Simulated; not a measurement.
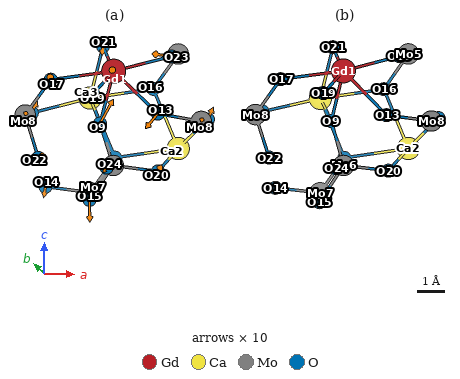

The structure of a defect cell of composition Ca₃GdMo₄O₁₆ before (left) and after (right) a relaxation, at one scale. The orange arrows give the displacements, 10 times their true length.

A ball-and-stick model of the atoms within 4.2 Å of the atom that moves most (axes of the cell of the calculation), seen slightly off an axis.

Level of theory: DFT PBEsol, scalar-relativistic, plane waves, PAW.

The input:
```yaml
crystal:
  lattice:
    - [2.6026707365, 2.6026707365, 5.6524587514]
    - [2.6026707365, 2.6026707365, -5.6524587514]
    - [-5.205341473, 5.205341473, 0.0]
  atoms:
    - { symbol: Gd, position: [0.5009675664, 0.4945155645, 0.0002702319], spin: 7.0 }
    - { symbol: Ca, position: [0.0, 0.0, 0.5] }
    - { symbol: Ca, position: [0.5, 0.0, 0.75] }
    - { symbol: Ca, position: [0.0, 0.5, 0.25] }
    - { symbol: Mo, position: [0.0, 0.0, 0.0] }
    - { symbol: Mo, position: [0.5, 0.5, 0.5] }
    - { symbol: Mo, position: [0.5, 0.0, 0.25] }
    - { symbol: Mo, position: [0.0, 0.5, 0.75] }
    - { symbol: O, position: [0.4589924488, 0.6309016582, 0.6923010247] }
    - { symbol: O, position: [0.9600008552, 0.1311924498, 0.1974282226] }
    - { symbol: O, position: [0.6160534406, 0.2868455268, 0.203370655] }
    - { symbol: O, position: [0.1118324253, 0.7830240199, 0.7044033475] }
    - { symbol: O, position: [0.7255918776, 0.3962567362, 0.8043012457] }
    - { symbol: O, position: [0.2169759801, 0.8881675747, 0.2955966525] }
    - { symbol: O, position: [0.3761369568, 0.5438828136, 0.3042456028] }
    - { symbol: O, position: [0.8688075502, 0.0399991448, 0.8025717774] }
    - { symbol: O, position: [0.1369726778, 0.4710228244, 0.9475343341] }
    - { symbol: O, position: [0.6311924498, 0.9600008552, 0.4474282226] }
    - { symbol: O, position: [0.2864603575, 0.1204372787, 0.9524570302] }
    - { symbol: O, position: [0.7830240199, 0.6118324253, 0.4544033475] }
    - { symbol: O, position: [0.5382882775, 0.8683610276, 0.0537100662] }
    - { symbol: O, position: [0.0399991448, 0.3688075502, 0.5525717774] }
    - { symbol: O, position: [0.8899077971, 0.7266334854, 0.041751933] }
    - { symbol: O, position: [0.3881675747, 0.2169759801, 0.5455966525] }
  host:
    lattice:
      - [-2.6026707365, 2.6026707365, 5.6524587514]
      - [2.6026707365, -2.6026707365, 5.6524587514]
      - [2.6026707365, 2.6026707365, -5.6524587514]
    atoms:
      - { symbol: Ca, position: [0.5, 0.5, 0.0] }
      - { symbol: Ca, position: [0.25, 0.75, 0.5] }
      - { symbol: Mo, position: [0.0, 0.0, 0.0] }
      - { symbol: Mo, position: [0.75, 0.25, 0.5] }
      - { symbol: O, position: [0.1574290778, 0.7625726326, 0.0911933051] }
      - { symbol: O, position: [0.8162357727, 0.4074290778, 0.8948564452] }
      - { symbol: O, position: [0.5125726326, 0.9213793276, 0.1051435548] }
      - { symbol: O, position: [0.6713793276, 0.0662357727, 0.9088066949] }
      - { symbol: O, position: [0.0786206724, 0.1837642273, 0.5911933051] }
      - { symbol: O, position: [0.2374273674, 0.3286206724, 0.3948564452] }
      - { symbol: O, position: [0.5925709222, 0.4874273674, 0.4088066949] }
      - { symbol: O, position: [0.9337642273, 0.8425709222, 0.6051435548] }
basis:
  ecutwfc: 420
  xc_grid: 2
kpoints:
  mp_grid: { grid: [2, 2, 2], shift: [0.5, 0.5, 0.5] }
hamiltonian:
  xc: pbesol
scf:
  occupations: { method: gaussian, width: 0.02 }
  lower_state_search: "off"
output:
  forces: true
  stress: false
  eigenvalues: true
  populations: true
  hubbard: { sites: [{ species: Gd, l: f }] }
  charged_corrections:
    defect_position: [0.5, 0.5, 0.0]
    epsilon: [[12.7662, 0.0, 0.0], [0.0, 12.7662, 0.0], [0.0, 0.0, 10.3168]]
  write_density: true
  write_potential: true
  elf: true
  volumetric_format: npy
magnetization:
  spin_polarized: true
relax:
  adjacent_minimum: "off"
  f_tol: 0.03
  max_steps: 40
```

Command:
```bash
dft run input.yaml --threads 8 --pin off --max-ram 14336MiB --backend cpu --events-out ev --progress --plain --runs-dir out
```

Q: Summarise the run.

A: The atom that moves furthest is O9 (0.12 Å roughly along [1 0 2]). Largest moves by element: O 0.12 Å, Gd 0.05 Å, Mo 0.02 Å, Ca 0.02 Å. The lattice vectors keep their values. Among the contacts that change: Gd1–O9 2.505 → 2.371 Å, Gd1–O23 2.471 → 2.364 Å, Mo5–O23 1.714 → 1.812 Å, Gd1–O15 2.460 → 2.371 Å. Bond angles that change, for instance: Gd1–O13–Mo8 136.3° → 130.7°, O9–Mo6–O15 113.4° → 118.6°, Ca3–O9–Mo6 133.1° → 128.1°. Over 5 geometry steps the energy falls by 0.462 eV per cell of the calculation. Largest force component: 2.6 eV/Å at the start, 0.016 eV/Å at the end.

Limits of the set-up: the k-point mesh may be coarse for a cell with partly filled bands; the periodic images lie only 6.7 Å apart, so the values are limited by the cell's size.

The PBEsol relaxation behind this (24 atoms in its input) took 50 s of wall time on 8 threads of Intel Xeon Platinum 8259CL (Skylake/Cascade Lake), with a peak memory of 1.7 GiB. The machine was shared, and the program was a development build.
